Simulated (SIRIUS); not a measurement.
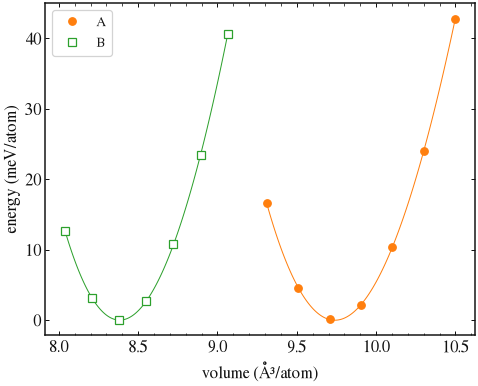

The figure compares two calculations of the energy against volume, each curve from its own zero. The first is for TiB₂, space group P6/mmm (No. 191).

The cell holds 3 atoms.

Method: all-electron LAPW DFT, no spin polarisation; energies at scaled volumes of the given cell, shape and fractions fixed, counted from the fit's minimum, third-order Birch-Murnaghan fit (SIRIUS 7.12.0). Level: PBEsol.

k mesh 10×10×8; occupations Fermi–Dirac; smearing width 0.05 eV; potentials all electron FP LAPW; program settings basis apw+lo standard, gk cutoff 4.09 1/bohr, pw cutoff 21 1/bohr.

In the second, Ti is replaced by Hf on all its sites, which gives HfB₂ in the same structure.

### Which of A and B is the second calculation, and what did the change do?

A. The equilibrium volume rises from 8.38 to 9.74 Å³/atom (+16 %) and the bulk modulus falls from 268 to 261 GPa (−2.6 %).

For both, limits of the calculation: the atomic fractions, and in a volume scan the shape, are frozen while scaling, which makes layered, chain and framework solids too stiff.

V0 and the bulk modulus come from third-order Birch–Murnaghan fits.

Time and hardware: of two timed runs behind this (PBEsol equation of state; inputs of 3 atoms), the shorter needed 8.5 min of wall time and the longer 16 min, on one thread of Arm Neoverse V1. The hosts were shared with other jobs, which can slow a run.
